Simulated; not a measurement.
Given this structure:

```
CELL_PARAMETERS angstrom
3.95741 0.00000 0.00000
-1.97871 3.42722 0.00000
0.00000 0.00000 6.51123
ATOMIC_POSITIONS crystal
Al 0.33333 0.66667 0.00090
Al 0.66667 0.33333 0.50090
As 0.33333 0.66667 0.37510
As 0.66667 0.33333 0.87510
```

> Summarise the structure in words.

It has the composition AlAs. The structure has P6_3mc (No. 186) symmetry and a primitive hexagonal lattice. The prototype is wurtzite. One cell contains 2 Al, 2 As, 4 atoms in all. Al is coordinated by four As in a tetrahedral arrangement at 2.43 to 2.44 Å. Each As atom has four Al in a tetrahedral arrangement at 2.43 to 2.44 Å around it. The bonds build a three-dimensional framework.

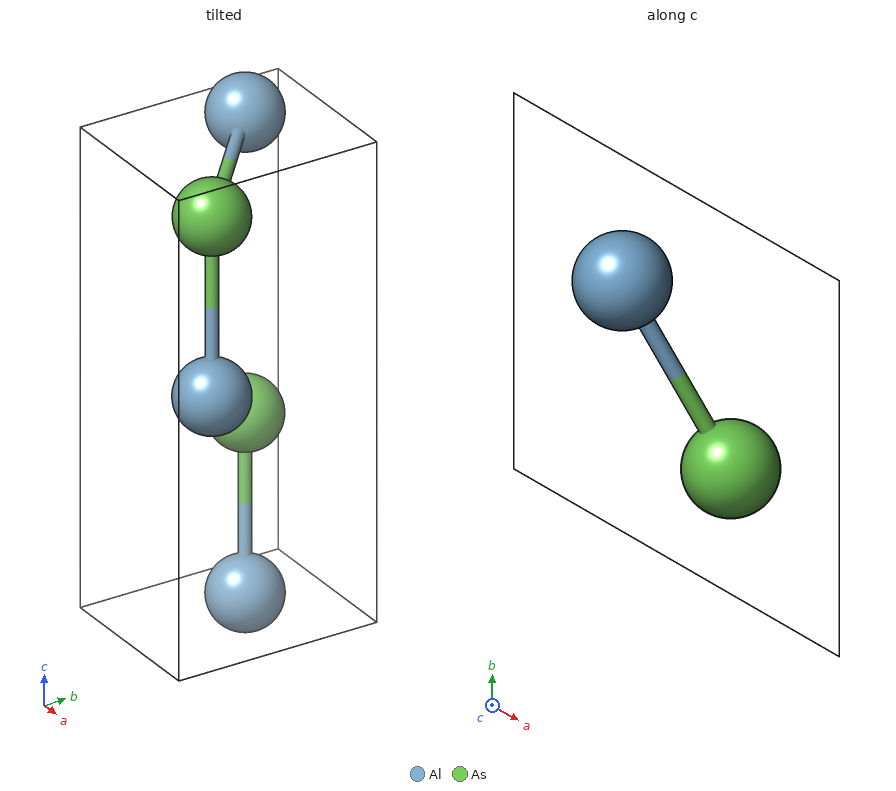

The figure gives a ball-and-stick picture of the atoms, viewed slightly off an axis and along the c axis. The edges of the conventional unit cell are marked. Colours: aluminium light blue, arsenic green.

Its origin is a structure listed in the Materials Project. It was relaxed at fixed volume with the program, DFT PBE, scalar-relativistic, plane waves, PAW.

At this level of theory the cell isn't at rest (compressed, at 5 GPa), so its distances can differ from those at equilibrium, the more so the softer the solid.

Cost: the PBE fixed-volume relaxation behind this (4 atoms in its input) took 18 s on one thread of Arm Neoverse V2. Command: `dft run input.yaml --threads 1 --pin off --max-ram 2560MiB --backend cpu --events-out ev --progress --plain --runs-dir out`. The host was shared, and the program was a development build.
